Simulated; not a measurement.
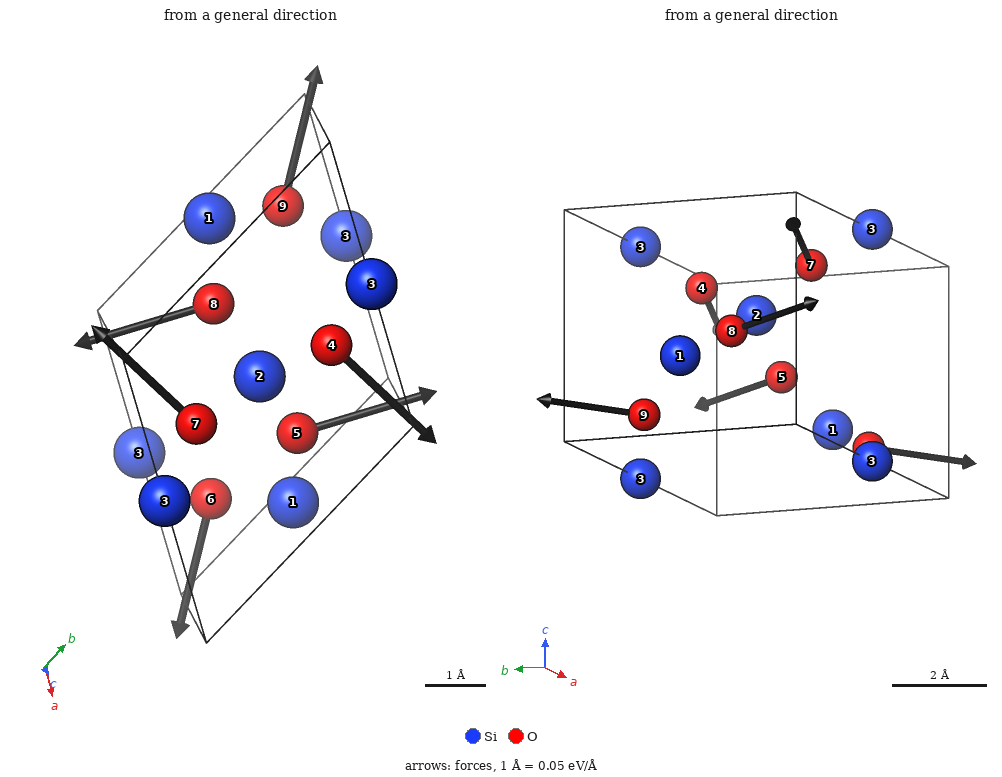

We look at a spheres-only model of the crystal from two general directions. The wireframe shows the simulation cell. The arrows are the computed forces on the atoms.

System: SiO$_{2}$. Setup: DFT LDA, scalar-relativistic, plane waves, PAW; a kinetic-energy cutoff of 420 eV, k-grid 6×6×4, Gaussian smearing of 0.05 eV, no spin polarisation.

Is this an equilibrium geometry?

Answer. No. The atoms still feel forces of up to about 0.11 eV/Å, above a usual threshold of 0.01 to 0.03 eV/Å.

The starting point was a structure listed in the Materials Project. The cell was then strained or its atoms displaced on purpose. An electronic-structure calculation with the program was run on it.

The LDA single point behind this (9 atoms in its input) took 12 s of wall time on 2 threads of AMD EPYC (Zen 3), with a peak memory of 0.36 GiB. The host was shared, and the program was a development build.
